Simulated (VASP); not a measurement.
Input of the run:

POSCAR:
```
CdTe
1.0
    0.0000000000      3.2050000000      3.2050000000
    3.2050000000      0.0000000000      3.2050000000
    3.2050000000      3.2050000000      0.0000000000
Cd Te
1 1
Direct
    0.0000000000      0.0000000000      0.0000000000
    0.7500000000      0.7500000000      0.7500000000
```

INCAR.step1:
```
PREC = Accurate
ENCUT = 520
EDIFF = 1E-6
ISMEAR = -1
SIGMA = 0.08
LREAL = F
LASPH = T
NELM = 60
ALGO = Normal
ISIF = 2
LWAVE = F
LCHARG = T
GGA = PE
NBANDS = 16
```

KPOINTS.step1:
```
Automatic mesh
0
Gamma
  9 9 9
```

INCAR.step2:
```
PREC = Accurate
ENCUT = 520
EDIFF = 1E-6
ISMEAR = -5
SIGMA = 0.08
LREAL = F
LASPH = T
NELM = 60
ALGO = Normal
ISIF = 2
LWAVE = F
LCHARG = F
GGA = PE
LORBIT = 11
NEDOS = 2001
ICHARG = 11
```

KPOINTS.step2:
```
Automatic mesh
0
Gamma
  14 14 14
```

System: zincblende CdTe, space group F-43m, 2 atoms in the primitive cell.

Method: PBE, VASP PAW PBE potentials, release 64 (Cd, Te), no spin polarisation, no spin-orbit coupling, 9×9×9 k mesh in the self-consistent step, 520 eV cutoff, Fermi-Dirac smearing of 0.08 eV (VASP 6.6.1).

Predict the main features of the density of states.

There is a gap; over the k points computed it is 0.87 eV. By projected weight, the top eV of the valence band is Te (79 %) and Cd (21 %).

The density of states was taken on a 14×14×14 mesh with the tetrahedron method. Spin-orbit coupling is left out, which matters for Te. LDA, GGA and most meta-GGA functionals understate gaps.

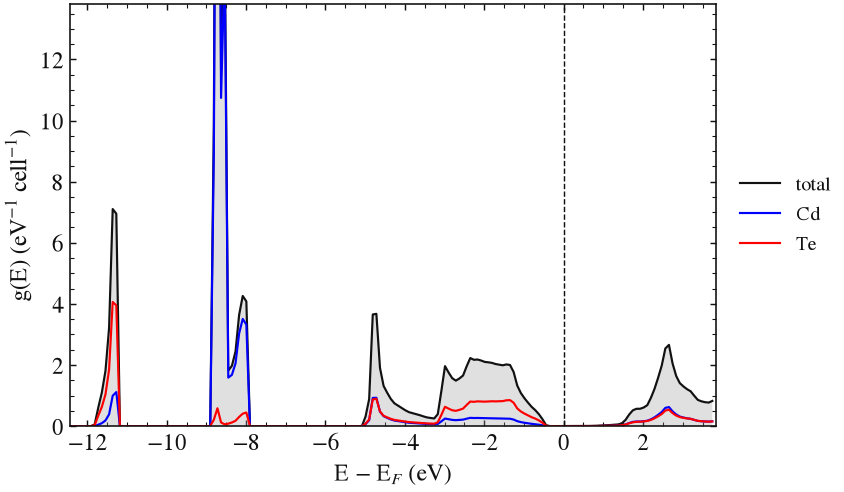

Density of states. Energies are counted from the Fermi level. The partial curves are projected inside the PAW spheres; the rest of the total lies in parts that aren't drawn and between the spheres.

The VASP run behind this (2 atoms in its input) took 89 s of wall time on one MPI rank of Intel Xeon Platinum 8488C (Sapphire Rapids). Launch command: `mpirun -np 1 vasp_std > vasp.out`. The host was shared with other jobs, which can slow a run.
